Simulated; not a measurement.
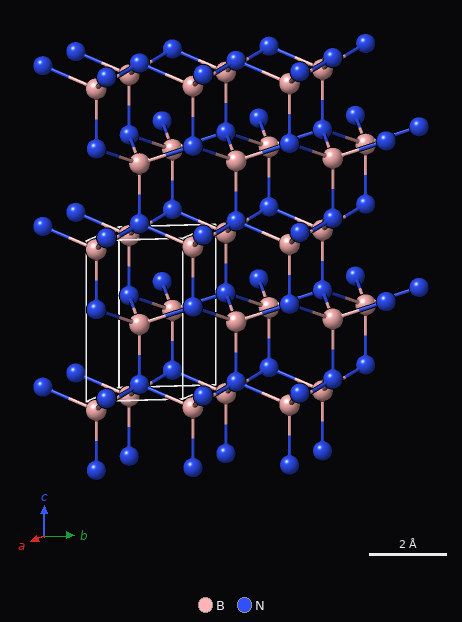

Figure 1. The starting structure (ball-and-stick view of the cell of the calculation, repeated 2 × 3 × 2, seen slightly off an axis; bonded neighbours outside the cell are drawn too).

Run report: BN, geometry relaxation

BN (P6₃mc, 4 atoms in the cell), computed with DFT PBE, scalar-relativistic, plane waves, PAW, no spin polarisation.

The structure derives from a Materials Project entry.

Input:
```yaml
crystal:
  lattice:
    - [2.5539396017, 0.0, 0.0]
    - [-1.2769698009, 2.2117765748, 0.0]
    - [0.0, 0.0, 4.226855]
  atoms:
    - { symbol: B, position: [0.66666667, 0.33333333, 0.999724] }
    - { symbol: B, position: [0.33333333, 0.66666667, 0.499724] }
    - { symbol: "N", position: [0.66666667, 0.33333333, 0.625276] }
    - { symbol: "N", position: [0.33333333, 0.66666667, 0.125276] }
basis:
  ecutwfc: 420
kpoints:
  mp_grid: { grid: [12, 12, 6] }
hamiltonian:
  xc: pbe
scf:
  occupations: { method: gaussian, width: 0.02 }
output:
  forces: true
  stress: true
  eigenvalues: true
  write_density: true
  write_potential: true
  elf: true
  volumetric_format: npy
relax:
  adjacent_minimum: "off"
  f_tol: 0.005
  max_steps: 80
  cell: { stress_tol: 0.05 }
```

Hardware: 1 thread of AMD EPYC (Zen 3), 32 GiB of memory available, shared host.

Launched with:
```bash
dft run input.yaml --threads 1 --pin off --max-ram 3072MiB --backend cpu --events-out ev --progress --plain --runs-dir out
```

Output:
```
Engine: dft, x86_64-unknown-linux-gnu
Pseudopotentials: kind: paw
Pseudopotential: B, paw, valence charge 3, recommended cutoff 420 eV (normal), B.paw
Pseudopotential: N, paw, valence charge 5, recommended cutoff 420 eV (normal), N.paw
Functional definition: PBE
  parameter kappa = 0.804
  parameter beta = 0.06672455060314922
  exchange = pbe_x(kappa = kappa, mu = beta*pi^2/3)
  correlation = pbe_c(beta = beta)
Crystal: 4 atoms, lattice volume = 23.876 Å³
Basis set: ecut = 420 eV, 465 PW (Γ), exchange–correlation on 36×36×60 points (8 copies of the dense FFT grid, shifted against one another)
Bands: 12, of which v1, the nominal top of the filled ones, is band 8 counted from 1 (7 counted from 0)
Symmetry: 12 space group operations
Space group: P63mc (ITA 186), of the structure as read, at distance tolerance 2.9e-5 Å
k-points: 76 of 864 (time reversal used)
Non-local potential: B, projectors of the file, l = 0: 2, l = 1: 2, l = 2: 1
Non-local potential: N, projectors of the file, l = 0: 2, l = 1: 2, l = 2: 1
PAW form: soft (Blöchl's): semilocal exchange-correlation on the pseudo side does not see the compensation charge
PAW one-centre angular grid: B, 110 points (default); XC on 64 Gauss nodes
PAW one-centre angular grid: N, 110 points (default); XC on 64 Gauss nodes
Initial density: superposition of atomic densities (neutral atoms: chi_scale 0, normalization atom), corrected by the library's trained network
Initial wavefunctions: pseudopotential atomic-orbital guess
Functional: x = pbe(κ = 0.804, μ = 0.2195149727645171), c = pbe(β = 0.06672455060314922)
SCF iter   1: F=—  HF=-1084.482541 eV  |F-HF|=—  |Δ(HF+E_count)|=         —  Δρ=2.71e-3  dr2=9.05e-4  ethr=1.77e-3  ⟨swp⟩=5.1  Hψ=5107  notcnv=0
preconditioner: auto → none  [insulator: Δε(μ)=5.198 eV  Ē_g=17.516 eV  σ=0.020 eV  W_gap=1.00  n_scr=2 (ndim 8)  ℏωp=30.4 eV  f_vac=0.000  D(μ)=0.00/eV (n_scr^D=0)  ε∞_Penn≈4.0]
SCF iter   2: F=—  HF=-1084.482700 eV  |F-HF|=—  |Δ(HF+E_count)|=   1.59e-4  Δρ=9.69e-4  dr2=1.10e-4  ethr=5.65e-6  ⟨swp⟩=2.2  Hψ=2379  notcnv=0
SCF iter   3: F=—  HF=-1084.482803 eV  |F-HF|=—  |Δ(HF+E_count)|=   1.03e-4  Δρ=4.77e-4  dr2=1.62e-5  ethr=6.86e-7  ⟨swp⟩=2.9  Hψ=1647  notcnv=0
SCF iter   4: F=—  HF=-1084.482853 eV  |F-HF|=—  |Δ(HF+E_count)|=   5.04e-5  Δρ=1.10e-4  dr2=9.05e-7  ethr=1.01e-7  ⟨swp⟩=2.5  Hψ=1497  notcnv=0
iter 5 did not close the SCF: its close was put off for the readings that it lacked (scf_convergence_deferred on its scf_iter line)
SCF iter   5: F=-1084.482856 eV  HF=-1084.482856 eV  |F-HF|=4.67e-8  |Δ(HF+E_count)|=   2.96e-6  Δρ=1.38e-5  dr2=1.39e-8  ethr=5.65e-9  ⟨swp⟩=2.1  Hψ=1499  notcnv=0
SCF iter   6: F=-1084.482856 eV  HF=-1084.482856 eV  |F-HF|=2.41e-10  |Δ(HF+E_count)|=   5.07e-8  Δρ=1.10e-6  dr2=1.15e-10  ethr=8.66e-11  ⟨swp⟩=5.0  Hψ=4853  notcnv=0
SCF 1 converged in 6 iterations: F = -1084.482856 eV  dr2 = 1.15e-10
  greatest PAW one-centre occupation: 0.787 electrons in one spin orbital (limit 2), on the N atom at site 3 (counted from 0), in its partial waves of l = 0
relax step   1: F+E_penalty+E_count = -1084.48285612 eV  Δ(F+E_penalty+E_count) = +0.000e0 eV  max|allowed force component| = 1.631e-2 eV/Å  Δτ_max = 0.0000 Å  P = -0.043 GPa  Ω = 23.876 Å³  (6 SCF iters, dr2 threshold 1.00e-7 eV, accepted)
Crystal: 4 atoms, lattice volume = 23.875 Å³
Initial density: handed on by an earlier stage of this run
Initial wavefunctions: those handed on with the density
iter 1 solved again at ethr=1.73e-8 eV; its pass at ethr=3.10e-3 eV (dr2=2.76e-6 eV) is discarded
SCF iter   1: F=—  HF=-1084.482896 eV  |F-HF|=—  |Δ(HF+E_count)|=         —  Δρ=1.93e-4  dr2=3.60e-6  ethr=1.73e-8  ⟨swp⟩=2.1  Hψ=6535  notcnv=0
preconditioner: auto → none  [insulator: Δε(μ)=5.232 eV  Ē_g=17.527 eV  σ=0.020 eV  W_gap=1.00  n_scr=2 (ndim 8)  ℏωp=30.4 eV  f_vac=0.000  D(μ)=0.00/eV (n_scr^D=0)  ε∞_Penn≈4.0]
SCF iter   2: F=—  HF=-1084.482898 eV  |F-HF|=—  |Δ(HF+E_count)|=   2.06e-6  Δρ=8.51e-5  dr2=5.51e-7  ethr=1.73e-8  ⟨swp⟩=2.1  Hψ=1521  notcnv=0
SCF iter   3: F=-1084.482898 eV  HF=-1084.482898 eV  |F-HF|=3.98e-8  |Δ(HF+E_count)|=   2.84e-8  Δρ=2.13e-5  dr2=6.34e-8  ethr=2.50e-9  ⟨swp⟩=9.0  Hψ=6552  notcnv=0
SCF 2 converged in 3 iterations: F = -1084.482898 eV  dr2 = 6.34e-8
  greatest PAW one-centre occupation: 0.787 electrons in one spin orbital (limit 2), on the N atom at site 2 (counted from 0), in its partial waves of l = 0
relax step   2: F+E_penalty+E_count = -1084.48289818 eV  Δ(F+E_penalty+E_count) = -4.206e-5 eV  max|allowed force component| = 4.466e-3 eV/Å  Δτ_max = 0.0005 Å  P = -0.015 GPa  Ω = 23.875 Å³  energy of the carried Pulay correction = +6.635e-6 eV  (3 SCF iters, dr2 threshold 4.00e-7 eV, accepted)
iter 1 solved again at ethr=1.22e-9 eV; its pass at ethr=3.10e-3 eV (dr2=1.94e-7 eV) is discarded
SCF iter   1: F=—  HF=-1084.482903 eV  |F-HF|=—  |Δ(HF+E_count)|=         —  Δρ=4.59e-5  dr2=2.56e-7  ethr=1.22e-9  ⟨swp⟩=2.1  Hψ=6498  notcnv=0
preconditioner: auto → none  [insulator: Δε(μ)=5.228 eV  Ē_g=17.527 eV  σ=0.020 eV  W_gap=1.00  n_scr=2 (ndim 8)  ℏωp=30.4 eV  f_vac=0.000  D(μ)=0.00/eV (n_scr^D=0)  ε∞_Penn≈4.0]
SCF iter   2: F=-1084.482906 eV  HF=-1084.482906 eV  |F-HF|=1.56e-8  |Δ(HF+E_count)|=   3.05e-6  Δρ=1.89e-5  dr2=3.57e-8  ethr=5.77e-10  ⟨swp⟩=5.7  Hψ=5380  notcnv=0
SCF 3 converged in 2 iterations: F = -1084.482906 eV  dr2 = 3.57e-8
relax step   3: F+E_penalty+E_count = -1084.48290573 eV  Δ(F+E_penalty+E_count) = -7.549e-6 eV  max|allowed force component| = 1.027e-3 eV/Å  Δτ_max = 0.0001 Å  P = -0.013 GPa  Ω = 23.875 Å³  energy of the carried Pulay correction = +8.261e-6 eV  (2 SCF iters, dr2 threshold 9.22e-8 eV, accepted)
Initial wavefunctions: pseudopotential atomic-orbital guess (no wavefunctions were taken with the density)
iter 1 solved again at ethr=2.20e-8 eV; its pass at ethr=3.10e-3 eV (dr2=3.52e-6 eV) is discarded
SCF iter   1: F=—  HF=-1084.482902 eV  |F-HF|=—  |Δ(HF+E_count)|=         —  Δρ=1.87e-5  dr2=3.06e-8  ethr=2.20e-8  ⟨swp⟩=3.0  Hψ=7935  notcnv=0
preconditioner: auto → none  [insulator: Δε(μ)=5.227 eV  Ē_g=17.527 eV  σ=0.020 eV  W_gap=1.00  n_scr=2 (ndim 8)  ℏωp=30.4 eV  f_vac=0.000  D(μ)=0.00/eV (n_scr^D=0)  ε∞_Penn≈4.0]
SCF iter   2: F=—  HF=-1084.482906 eV  |F-HF|=—  |Δ(HF+E_count)|=   3.48e-6  Δρ=8.47e-6  dr2=4.83e-9  ethr=1.91e-10  ⟨swp⟩=2.0  Hψ=1493  notcnv=0
SCF iter   3: F=—  HF=-1084.482906 eV  |F-HF|=—  |Δ(HF+E_count)|=   1.46e-9  Δρ=1.98e-6  dr2=4.51e-10  ethr=3.02e-11  ⟨swp⟩=2.8  Hψ=1605  notcnv=0
SCF iter   4: F=-1084.482906 eV  HF=-1084.482906 eV  |F-HF|=1.09e-11  |Δ(HF+E_count)|=  2.00e-11  Δρ=5.50e-7  dr2=1.93e-11  ethr=1.00e-12  ⟨swp⟩=4.0  Hψ=4375  notcnv=0
SCF 4 converged in 4 iterations: F = -1084.482906 eV  dr2 = 1.93e-11
relax step   4: F+E_penalty+E_count = -1084.48290556 eV  Δ(F+E_penalty+E_count) = +1.750e-7 eV  max|allowed force component| = 9.056e-4 eV/Å  Δτ_max = 0.0000 Å  P = -0.014 GPa  Ω = 23.875 Å³  stress off target by 2.43e-2 GPa  SCF on the basis re-selected at this cell (its energy is not comparable with the rows above)  (4 SCF iters)
```

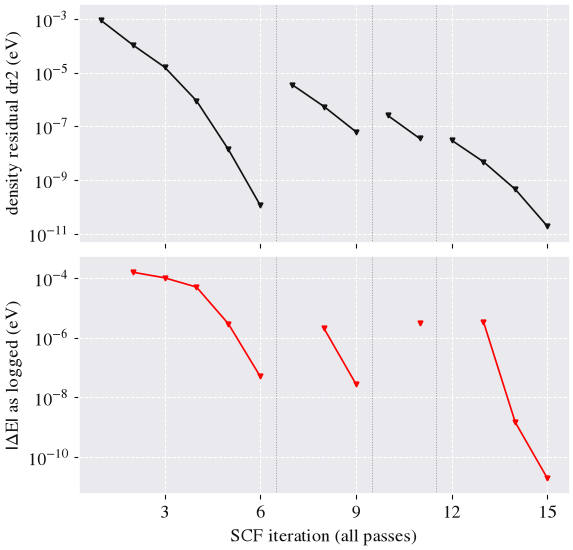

Figure 2. Convergence of the self-consistent field: density residual dr2 and size of the energy change against the SCF iteration. The dotted lines part the SCF passes of the relaxation: geometry steps, rejected trials and re-solves on a re-selected basis. The passes take 6, 3, 2 and 4 iterations.

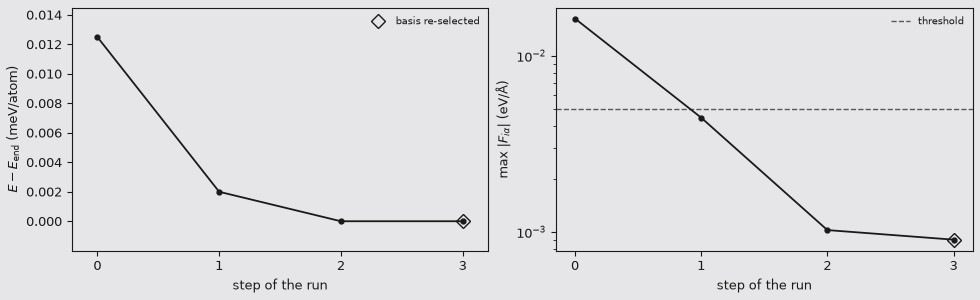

Figure 3. Progress of the relaxation, step by step (the first geometry is step 0 here and step 1 in the log). The energy falls by next to nothing (0.0 meV per atom) in 2 geometry steps. Largest force component: 0.016 eV/Å at the start, 0.00091 eV/Å at the end. The pressure goes from −0.04 to −0.01 GPa. No atom moves by more than 0.005 Å relative to the cell. The space group stays P6_3mc (No. 186). A last SCF at the same geometry on a re-selected plane-wave basis shifts the energy by next to nothing (0.0 meV per atom). (Atoms are counted from 1 in the order of the input.)

```
basis re-selected at this cell: Δ(F+E_penalty+E_count) = +1.750e-7 eV, ΔP = -0.001 GPa vs the last step (what re-selecting the basis moved, of the pressure what is left beyond the Pulay correction that the steps carried, after the strain that the cell walked since its last selection, with what the two solves' SCF thresholds leave and, on support functions, any second-order correction that the steps lacked; it is no measure of the basis error at this ecutwfc). This SCF's stress stands 2.43e-2 GPa from its target on what of the cell is left free (relax.cell.stress_tol is 5.00e-2 GPa) and its largest allowed force component is 9.06e-4 eV/Å (relax.f_tol is 5.00e-3 eV/Å): within both
SCF converged after 4 iterations
Free energy (F): -1084.482906 eV
Harris-Foulkes:  -1084.482906 eV  (|F-HF|=1.09e-11)
Internal energy: -1084.482906 eV  (E = F + TS)
E sigma→0 (E₀):  -1084.482906 eV
Fermi energy:    13.778390 eV
--- Per-component energies (eV) ---
  E_band       = 51.044062
  E_kinetic    = 370.148850
  E_local      = -354.559811  (includes V_loc(G=0)·N_el)
  E_nonlocal   = 113.041682
  E_hartree    = 99.655066
  E_xc         = -186.645155
  E_vxc        = -232.137356  (∫ρ·V_xc dr)
  E_paw        = -412.786746  (= ΣΔE_a)
  E_vpaw       = -44.759591  (= ΣTr[D̂ρ^β])
  E_aug_tail   = 0.000203  (compensation charges beyond the density's cutoff)
  E_ewald      = -713.336996
  E_smearing   = -0.000000  (= −TS)
  E_closure    = -0.000000  (closes the sum)
  Σ components = -1084.482906   (vs F -1084.482906, Δ=0.00e0)
--- Forces (eV/Å), atoms counted from 1 ---
  atom   1  B     -0.00000000     0.00000000     0.00090535
  atom   2  B      0.00000000    -0.00000000     0.00090535
  atom   3  N     -0.00000000     0.00000000    -0.00090584
  atom   4  N     -0.00000000     0.00000000    -0.00090584
  max |Σ_I F_I| component: 9.78e-7 eV/Å
--- Stress (GPa, compression-positive) ---
       -0.024330      -0.000000      -0.000000
       -0.000000      -0.024330       0.000000
       -0.000000       0.000000       0.007484
  P = ⅓ Tr σ = -0.0137 GPa (-0.137 kbar)
--- Band table (eV; the first three rows and the last of 76) ---
  k-point 0: bands = ["-9.1216", "-5.0122", "0.3462", "9.0624", "9.0624", "10.9045", "11.1647", "11.1647", "19.5095", "19.5095", "19.7235", "20.5620"]
  k-point 1: bands = ["-8.9567", "-5.5696", "1.1955", "9.1786", "9.1786", "10.0144", "10.9902", "10.9902", "19.7074", "19.7074", "20.0907", "20.5617"]
  k-point 2: bands = ["-8.4677", "-6.6488", "3.1294", "7.9454", "9.5104", "9.5104", "10.5455", "10.5455", "20.2564", "20.2564", "20.4828", "20.5645"]
  k-point 75: bands = ["-3.7330", "-3.7330", "2.3961", "2.3961", "3.5218", "3.5218", "8.1657", "8.1657", "20.4225", "20.4225", "21.3258", "21.3258"]
--- Relaxed structure (3 steps of the walk, 3 accepted, 1 SCFs on fresh bases) ---
  F+E_penalty+E_count = -1084.48290556 eV   max|allowed force component| = 9.056e-4 eV/Å   (the final SCF, on the basis selected at the relaxed cell)
  cell:  # Å, volume = 23.8752 Å³
    - [2.554580096862152, 2.8874749468793343e-11, 2.8469299561018355e-35]
    - [-1.2772900484560823, 2.2123312598702984, -2.6562218104753053e-35]
    - [4.7117637831630157e-35, -2.3558818915815079e-35, 4.224514534574408]
  atoms:
    - { symbol: B, position: [0.6666666666666666, 0.33333333333333326, 0.9998058547070805] }
    - { symbol: B, position: [0.33333333333333326, 0.6666666666666666, 0.4998058547070806] }
    - { symbol: N, position: [0.6666666666666666, 0.33333333333333326, 0.6251941452929194] }
    - { symbol: N, position: [0.33333333333333326, 0.6666666666666666, 0.12519414529291942] }
```

Trajectory as extended XYZ (Å, eV, eV/Å), 4 frames, from step=1 to step=4:
```
4
Lattice="2.5539 0.0000 0.0000 -1.2770 2.2118 0.0000 0.0000 0.0000 4.2269" Properties=species:S:1:pos:R:3:forces:R:3 step=1 energy=-1084.48286 pressure_GPa=-0.04
B     1.2770    0.7373    4.2257    0.0000   0.0000   0.0163
B     0.0000    1.4745    2.1123    0.0000   0.0000   0.0163
N     1.2770    0.7373    2.6430    0.0000   0.0000  -0.0163
N     0.0000    1.4745    0.5295    0.0000   0.0000  -0.0163
4
Lattice="2.5549 0.0000 0.0000 -1.2774 2.2126 0.0000 0.0000 0.0000 4.2237" Properties=species:S:1:pos:R:3:forces:R:3 step=2 energy=-1084.48290 pressure_GPa=-0.02
B     1.2774    0.7375    4.2230    0.0000   0.0000  -0.0045
B     0.0000    1.4750    2.1111    0.0000   0.0000  -0.0045
N     1.2774    0.7375    2.6405    0.0000   0.0000   0.0045
N     0.0000    1.4750    0.5287    0.0000   0.0000   0.0045
4
Lattice="2.5546 0.0000 0.0000 -1.2773 2.2123 0.0000 0.0000 0.0000 4.2245" Properties=species:S:1:pos:R:3:forces:R:3 step=3 energy=-1084.48291 pressure_GPa=-0.01
B     1.2773    0.7374    4.2237    0.0000   0.0000   0.0011
B     0.0000    1.4749    2.1114    0.0000   0.0000   0.0011
N     1.2773    0.7374    2.6411    0.0000   0.0000  -0.0010
N     0.0000    1.4749    0.5289    0.0000   0.0000  -0.0010
4
Lattice="2.5546 0.0000 0.0000 -1.2773 2.2123 0.0000 0.0000 0.0000 4.2245" Properties=species:S:1:pos:R:3:forces:R:3 step=4 energy=-1084.48291 pressure_GPa=-0.01
B     1.2773    0.7374    4.2237    0.0000   0.0000   0.0009
B     0.0000    1.4749    2.1114    0.0000   0.0000   0.0009
N     1.2773    0.7374    2.6411    0.0000   0.0000  -0.0009
N     0.0000    1.4749    0.5289    0.0000   0.0000  -0.0009
```

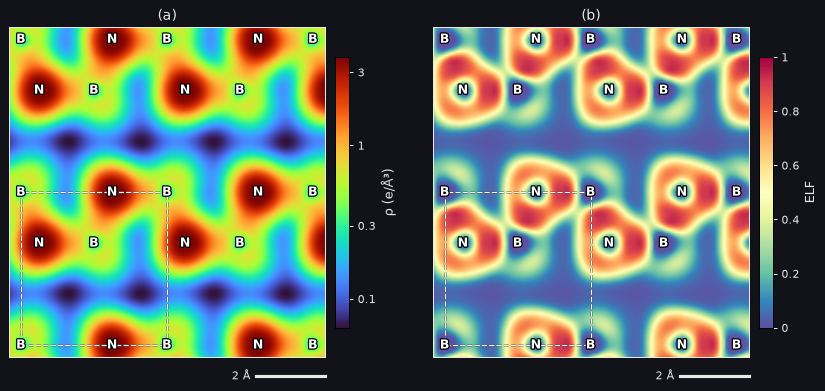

Figure 4. (a) valence charge density (pseudo); (b) electron localisation function on the (110) plane of the conventional cell. Away from the nuclei the density in this plane falls to 0.06 e/Å³ at its lowest. The plotted fields are those of the smooth pseudo-waves, so they aren't physical inside the PAW spheres.

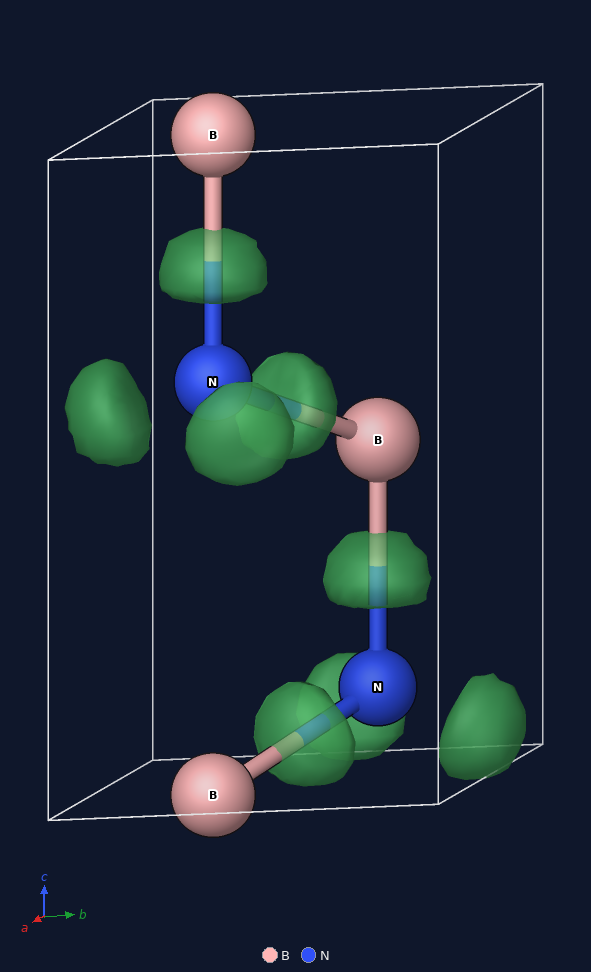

Figure 5. Isosurface of the ELF at 0.85 (green), seen slightly off an axis. Only the valence region is drawn (cores and ρ < 0.01 e/Å³ removed). Sticks mark near contacts. The outline is the cell set on symmetry axes. Along the contacts the grid gives the following. B–N (1.57 Å): the ELF peaks at about 0.95 between the atoms, which marks a shared but strongly polarised pair.

Summary:

| quantity | value |
| --- | --- |
| outcome | converged |
| space group (tolerance 0.01 Å) | P6₃mc (186) |
| electrons treated | 16 |
| free energy | −1084.4829 eV |
| Fermi energy | 13.778 eV |
| gap on the k-point mesh | 5.23 eV |
| pressure | −0.01 GPa |
| final volume | 23.88 Å³ |
| largest force (length of the vector) at the end | 0.001 eV/Å |
| final cell | a = 2.555 Å, b = 2.555 Å, c = 4.225 Å, α = 90.00°, β = 90.00°, γ = 120.00° |
| wall time | 8.3 s |
| peak memory | 0.38 GiB |
